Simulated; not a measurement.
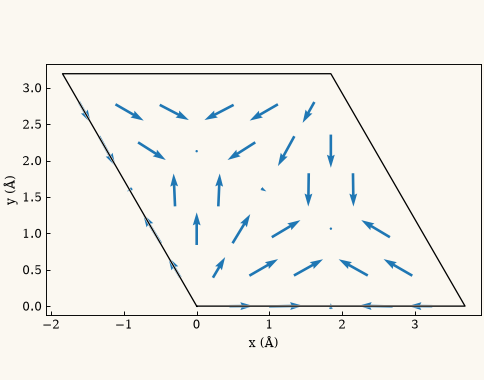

A bilayer of two YCl sheets (8 atoms in the cell). The upper layer of a bilayer is slid over the lower one; relaxed at each slide: the heights of all atoms; the origin of the map has Cl5 above Cl4. Places are given modulo a cell vector. The map is drawn in real space over the plane of the slide. The scan uses a 6 × 6 grid; 10 points were computed and 26 follow by symmetry. Level of theory: DFT PBE+D3(BJ), scalar-relativistic, plane waves, PAW. Settings: cutoff 420 eV, k-mesh 9×9×1, gaussian smearing 0.1 eV, no spin polarisation.

In the figure: arrows along the force (downhill), their lengths compressed, the outline of one cell of the plane.

The arrows alone are given. Where are the wells?

Answer. The arrows converge at (4/6, 2/6) of the cell vectors; (2/6, 4/6) of the cell vectors (1.7 mJ/m² up) (read from the interpolated surface).

The energy map of the same scan:

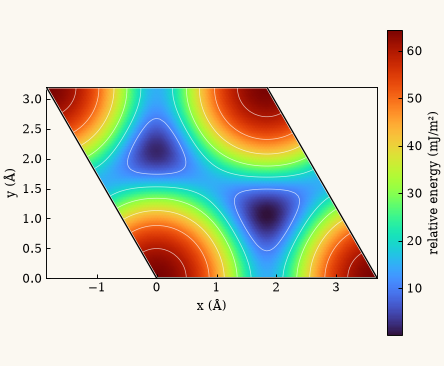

Energies are in mJ/m², from the lowest grid point; between grid points the surface is interpolated.

Cost: the run behind this (8 atoms in its input) took 16 min of wall time on one thread of AMD EPYC 9R45 (Zen 5). The command was `dft run input.yaml --threads 1 --pin off --max-ram 3072MiB --backend cpu --events-out ev --progress --plain --runs-dir out`. The host was shared, so the time is rough. The program was a development build.
